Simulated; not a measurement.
# Mending a single-point calculation on GaP

System: GaP (P6₃mc, 4 atoms in the cell).
Method of run A: DFT, PBE, plane waves, PAW.

The structure derives from a Materials Project entry. Text and figures count atoms from 1; the logs count them from 0 in places.

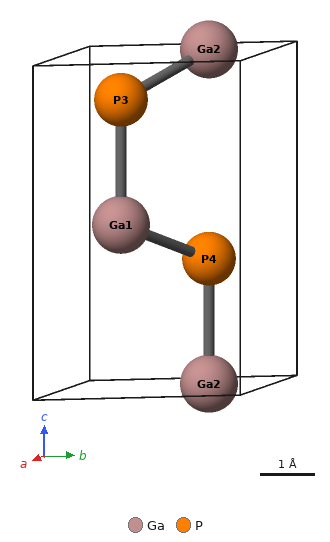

**Figure 1.** The structure (ball-and-stick view of the cell of the calculation, seen at an oblique angle; atoms are numbered from 1 in the order of the input). Near neighbours in the crystal (not all of them lie inside the picture): Ga has 4 P at 2.33 to 2.43 Å; P has 4 Ga at 2.33 to 2.43 Å.

**The input, run A**
```yaml
crystal:
  lattice:
    - [3.9781249045, 0.0, 0.0]
    - [-1.9890624523, 3.4451572267, 0.0]
    - [0.0, 0.0, 6.2339797631]
  atoms:
    - { symbol: Xx, position: [0.6666666667, 0.3333333333, 0.4999503393] }
    - { symbol: Ga, position: [0.3333333333, 0.6666666667, 0.9999503393] }
    - { symbol: P, position: [0.6666666667, 0.3333333333, 0.8740496607] }
    - { symbol: P, position: [0.3333333333, 0.6666666667, 0.3740496607] }
basis:
  ecutwfc: 420
kpoints:
  mp_grid: { grid: [12, 12, 4] }
hamiltonian:
  xc: pbe
scf:
  occupations: { method: gaussian, width: 0.05 }
  max_iter: 80
output:
  forces: true
  eigenvalues: true
  stress: true
```

Command:
```bash
dft run input.yaml --threads 2 --pin off --max-ram 5120MiB --backend cpu --events-out ev --progress --plain --runs-dir out
```

Hardware: 2 threads of Intel Xeon @ 2.50GHz (Skylake/Cascade Lake), 189 GiB of memory available, shared host.

**Output (run A)**
```
Error: YAML parse error: error: line 7 column 17: `Xx` is not an element symbol (H … Og, case-exact)
 --> <input>:7:17
  |
5 |     - [0.0, 0.0, 6.2339797631]
6 |   atoms:
7 |     - { symbol: Xx, position: [0.6666666667, 0.3333333333, 0.4999503393] }
  |                 ^ `Xx` is not an element symbol (H … Og, case-exact)
8 |     - { symbol: Ga, position: [0.3333333333, 0.6666666667, 0.9999503393] }
9 |     - { symbol: P, position: [0.6666666667, 0.3333333333, 0.8740496607] }
  |
```

Q: What went wrong, and how is the input to be mended?

A: This input holds a deliberate fault: an unknown element (`crystal.atoms[0].symbol`). The program refused the input: “YAML parse error: error: line 7 column 17: `Xx` is not an element symbol (H … Og, case-exact) --> <input>:7:17 | 5 | - [0.0, 0.0, 6.2339797631] 6 | atoms: 7 | - { symbol: Xx, position: [0.6666666667, 0.3333333333, 0.4999503393] } | ^ `Xx` is not an element symbol (H … Og, case-exact) 8 | - { symbol: Ga, position: …”

A run of the same system that converges differs from this input as follows (lines with − go, lines with + come):
```diff
-    - { symbol: Xx, position: [0.6666666667, 0.3333333333, 0.4999503393] }
+    - { symbol: Ga, position: [0.6666666667, 0.3333333333, 0.4999503393] }
-  max_iter: 80
```

**Output, shortened to warnings, some set-up lines, iterations and results (run B)**
```
Basis set: ecut = 420 eV, 1701 PW (Γ), exchange–correlation on 54×54×90 points (8 copies of the dense FFT grid, shifted against one another)
Symmetry: 12 space group operations
k-points: 57 of 576 (time reversal used)
Initial density: superposition of atomic densities (neutral atoms: chi_scale 0, normalization atom), corrected by the library's trained network
[...]
SCF iter   1: F=—  HF=-9078.998671 eV  |F-HF|=—  |Δ(HF+E_count)|=         —  Δρ=1.26e-3  dr2=2.03e-3  ethr=1.77e-3  ⟨swp⟩=6.1  Hψ=6262  notcnv=0
SCF iter   2: F=—  HF=-9078.995873 eV  |F-HF|=—  |Δ(HF+E_count)|=   2.80e-3  Δρ=8.16e-4  dr2=4.26e-4  ethr=5.65e-6  ⟨swp⟩=2.9  Hψ=2887  notcnv=0
SCF iter   3: F=—  HF=-9078.995774 eV  |F-HF|=—  |Δ(HF+E_count)|=   9.84e-5  Δρ=3.26e-4  dr2=1.26e-4  ethr=1.18e-6  ⟨swp⟩=2.0  Hψ=1838  notcnv=0
SCF iter   4: F=—  HF=-9078.995839 eV  |F-HF|=—  |Δ(HF+E_count)|=   6.48e-5  Δρ=1.44e-4  dr2=2.78e-5  ethr=3.51e-7  ⟨swp⟩=2.0  Hψ=1583  notcnv=0
SCF iter   5: F=—  HF=-9078.995874 eV  |F-HF|=—  |Δ(HF+E_count)|=   3.52e-5  Δρ=4.90e-5  dr2=2.79e-6  ethr=7.72e-8  ⟨swp⟩=2.0  Hψ=1726  notcnv=0
SCF iter   6: F=-9078.995878 eV  HF=-9078.995878 eV  |F-HF|=5.85e-8  |Δ(HF+E_count)|=   3.26e-6  Δρ=7.40e-6  dr2=5.14e-8  ethr=2.78e-10  ⟨swp⟩=5.6  Hψ=6762  notcnv=0
SCF 1 converged in 6 iterations: F = -9078.995878 eV  dr2 = 5.14e-8
SCF converged after 6 iterations
Free energy (F): -9078.995878 eV
Harris-Foulkes:  -9078.995878 eV  (|F-HF|=5.85e-8)
Internal energy: -9078.995878 eV  (E = F + TS)
E sigma→0 (E₀):  -9078.995878 eV
Fermi energy:    6.893225 eV
--- Per-component energies (eV) ---
  E_band       = -136.095349
  E_kinetic    = 369.586081
  E_local      = -4481.874993  (includes V_loc(G=0)·N_el)
  E_nonlocal   = 917.753849
  E_hartree    = 2066.879256
  E_xc         = -259.953579
  E_vxc        = -235.932842  (∫ρ·V_xc dr)
  E_paw        = -5117.452088  (= ΣΔE_a)
  E_vpaw       = -839.380976  (= ΣTr[D̂ρ^β])
  E_aug_tail   = -0.000214  (compensation charges beyond the density's cutoff)
  E_ewald      = -2573.934190
  E_smearing   = -0.000000  (= −TS)
  E_closure    = 0.000000  (closes the sum)
  Σ components = -9078.995878   (vs F -9078.995878, Δ=0.00e0)
--- Forces (eV/Å), atoms counted from 1 ---
  atom   1  Ga     0.00000000     0.00000000    -0.41361511
  atom   2  Ga     0.00000000    -0.00000000    -0.41361511
  atom   3  P      0.00000000     0.00000000     0.41361517
  atom   4  P     -0.00000000    -0.00000000     0.41361517
  max |Σ_I F_I| component: 1.12e-7 eV/Å
--- Stress (GPa, compression-positive) ---
       -4.263665      -0.000000       0.000000
       -0.000000      -4.263665       0.000000
        0.000000       0.000000       4.473824
  P = ⅓ Tr σ = -1.3512 GPa (-13.512 kbar)
```

**The two runs side by side**

| quantity | run A | run B |
| --- | --- | --- |
| outcome | refused | converged |
| free energy per atom (eV) | – | −2269.7490 |
| gap on the mesh (eV) | – | 0.80 |
| pressure (GPa) | – | −1.35 |
| volume per atom (Å³) | – | 21.36 |
| largest force (eV/Å) | – | 0.414 |
| SCF iterations | – | 6 |
| irreducible k-points | – | 57 |
| plane waves at Γ | – | 1701 |
